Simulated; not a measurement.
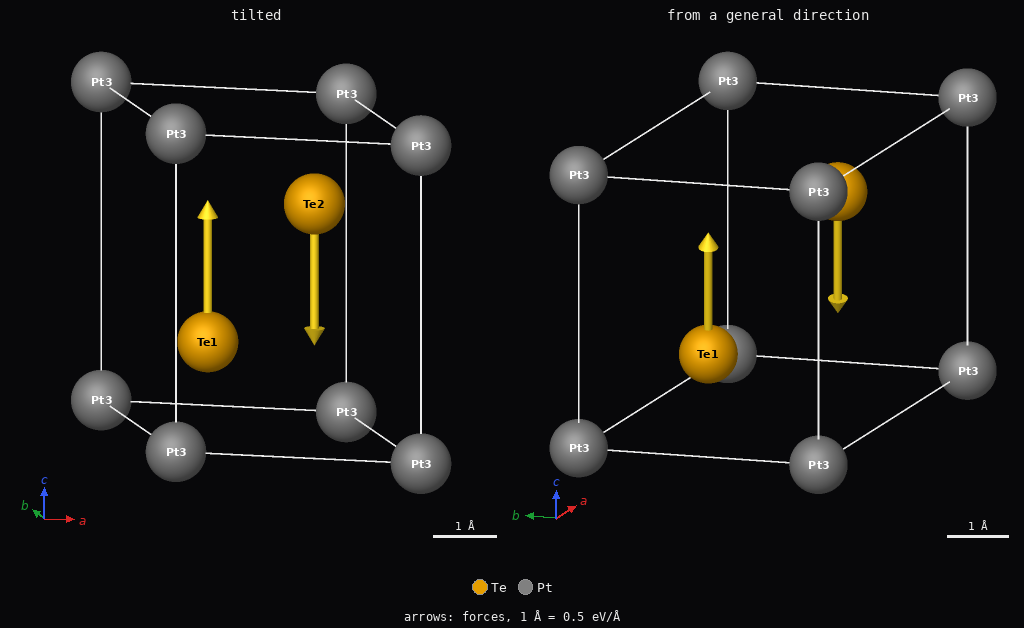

The figure gives a spheres-only picture of the atoms, viewed slightly off an axis and from a general direction. The wireframe shows the simulation cell. The arrows are the computed forces on the atoms.

System: Te₂Pt. Theory: DFT PBE, scalar-relativistic, plane waves, PAW. Numerical settings: wavefunction cutoff 420 eV, 10×10×8 k-mesh, Gaussian smearing of 0.05 eV, no spin polarisation.

Would an optimiser stop at this geometry?

Answer. No. The atoms still feel forces of up to about 0.93 eV/Å, far above a usual threshold of 0.01 to 0.03 eV/Å.

Where does the largest force act?

Answer. Te1 and Te2, about 0.93 eV/Å.

The structure comes from a structure as deposited in the Crystallography Open Database. Earlier steps of the study may have refined or changed the cell and positions. It was run through an electronic-structure code as a DFT input.

Time and hardware: the PBE single point behind this (3 atoms in its input) took 2.9 s of wall time on 4 threads of Intel Xeon Platinum 8259CL (Skylake/Cascade Lake), with a peak memory of 0.54 GiB. The host was shared, and the program was a development build.
